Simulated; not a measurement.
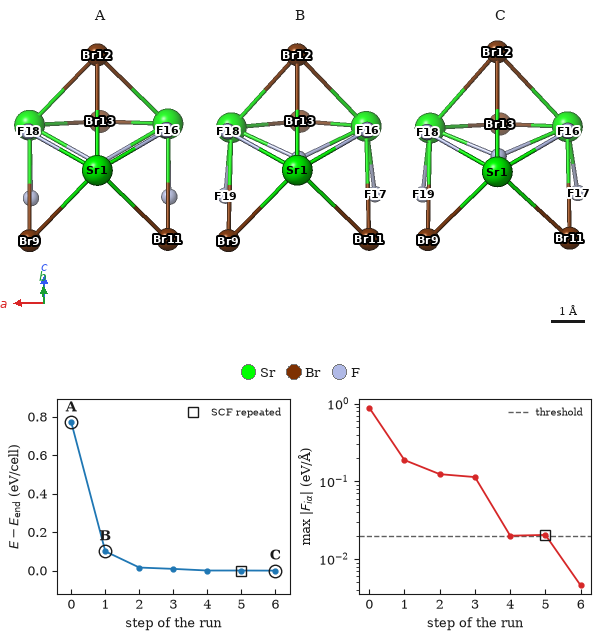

Frames of a relaxation of a defect cell of composition Sr7Br8F8 (cell charge −2), marked on the history of the run. Style: ball-and-stick. Shown: the atoms within 4.2 Å of the atom that moves most (axes of the conventional cell (2 times the calculation's cell) (origin shifted)), from a free direction. Lengths and directions refer to the drawn axes.

Case: Sr vacancy, atoms relaxed.

Method: DFT PBE, scalar-relativistic, plane waves, PAW.

Input file:
```yaml
crystal:
  lattice:
    - [-8.4775945183, 0.0, 0.0]
    - [0.0, -8.4775945183, 0.0]
    - [4.2387972592, 4.2387972592, 7.5793639491]
  atoms:
    - { symbol: Sr, position: [0.9086596189, 0.1586596189, 0.8173192377] }
    - { symbol: Sr, position: [0.4086596189, 0.6586596189, 0.8173192377] }
    - { symbol: Sr, position: [0.4086596189, 0.1586596189, 0.8173192377] }
    - { symbol: Sr, position: [0.3413403811, 0.0913403811, 0.1826807623] }
    - { symbol: Sr, position: [0.3413403811, 0.5913403811, 0.1826807623] }
    - { symbol: Sr, position: [0.8413403811, 0.0913403811, 0.1826807623] }
    - { symbol: Sr, position: [0.8413403811, 0.5913403811, 0.1826807623] }
    - { symbol: Br, position: [0.5748625088, 0.8248625088, 0.6497250175] }
    - { symbol: Br, position: [0.5748625088, 0.3248625088, 0.6497250175] }
    - { symbol: Br, position: [0.0748625088, 0.8248625088, 0.6497250175] }
    - { symbol: Br, position: [0.0748625088, 0.3248625088, 0.6497250175] }
    - { symbol: Br, position: [0.1751374912, 0.4251374912, 0.3502749825] }
    - { symbol: Br, position: [0.1751374912, 0.9251374912, 0.3502749825] }
    - { symbol: Br, position: [0.6751374912, 0.4251374912, 0.3502749825] }
    - { symbol: Br, position: [0.6751374912, 0.9251374912, 0.3502749825] }
    - { symbol: F, position: [0.25, 0.25, 0.0] }
    - { symbol: F, position: [0.25, 0.75, 0.0] }
    - { symbol: F, position: [0.75, 0.25, 0.0] }
    - { symbol: F, position: [0.75, 0.75, 0.0] }
    - { symbol: F, position: [0.0, 0.5, 0.0] }
    - { symbol: F, position: [0.0, 0.0, 0.0] }
    - { symbol: F, position: [0.5, 0.5, 0.0] }
    - { symbol: F, position: [0.5, 0.0, 0.0] }
total_charge: -2
basis:
  ecutwfc: 420
kpoints:
  mp_grid: { grid: [4, 4, 4] }
hamiltonian:
  xc: pbe
scf:
  occupations: { method: gaussian, width: 0.05 }
output:
  forces: true
  stress: true
  eigenvalues: true
relax:
  adjacent_minimum: "off"
  f_tol: 0.02
  max_steps: 50
```

Launched with:
```bash
dft run input.yaml --threads 4 --pin off --max-ram 9216MiB --backend cpu --events-out ev --progress --plain --runs-dir out
```

**What happens along the run?**

The energy falls by 0.770 eV per cell of the calculation in 5 accepted moves (6 points after the start). The largest force component goes from 0.89 to 0.0046 eV/Å. 1 step only repeated the SCF at the same geometry. The largest moves, 0.29 Å, are those of F17, F19, F20 and F21. F20 goes along [0 3 1]. Largest moves by element: F 0.29 Å, Br 0.10 Å, Sr 0.10 Å. The cell doesn't change. Some distances before and after: Sr1–Br12 4.039 → 4.194 Å, Sr5–F17 2.532 → 2.417 Å, Sr5–Br11 4.039 → 3.938 Å, Sr1–F20 2.532 → 2.436 Å. Among the angles between lasting bonds that change: Sr5–F20–Sr7 113.7° → 121.0°, Sr1–F20–Sr5 107.4° → 113.2°. Cost: 3.3 min on 4 threads of Arm Neoverse V1 (shared host), peak memory 1.8 GiB. From step 0 to 1: F atoms move most (0.19 Å), energy −0.670 eV per cell of the calculation. From step 1 to 6: Br atoms move most (0.10 Å), energy −0.100 eV per cell of the calculation.

```csv
step,"E − E(0), meV/atom","largest force component, eV/Å",note
0,0.00,0.8883,
1,-29.13,0.1879,
2,-32.79,0.1238,
3,-33.10,0.1135,
4,-33.47,0.0199,
5,-33.47,0.0204,"same geometry, SCF repeated"
6,-33.49,0.0046,
```

Limits of the set-up: the periodic images lie only 8.5 Å apart, so the values are limited by the cell's size; the cell is charged, on a uniform background, and energies carry no finite-size correction.
